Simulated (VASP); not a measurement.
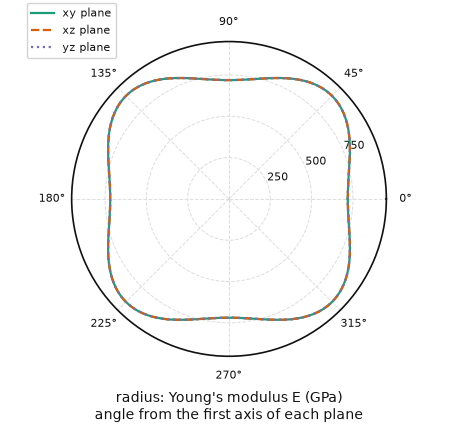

The plot gives the computed Young's modulus as a function of direction in the xy, xz and yz planes.

Computed with VASP 6.6.1: plane-wave DFT, no spin polarisation; elastic constants in Voigt order on the axes of the given cell. Level: PBE.

### For which of these solids was it computed?
A. BN, F-43m (No. 216), 6.0 Å³/atom
B. Sb, Pm-3m (No. 221), 31.6 Å³/atom
C. W, Im-3m (No. 229), 16.2 Å³/atom

A, BN: E along x, y, z: 719, 719, 719 GPa. The others give: Sb, E along x, y, z: 74.2, 74.2, 74.2 GPa; W, E along x, y, z: 388, 388, 388 GPa.

Cost: 3 timed runs behind this took 1.7 to 18 min of wall time each, on one MPI rank of Intel Xeon Platinum 8259CL (Skylake/Cascade Lake) or Intel Xeon Platinum 8375C (Ice Lake). The hosts were shared, so the times are rough.
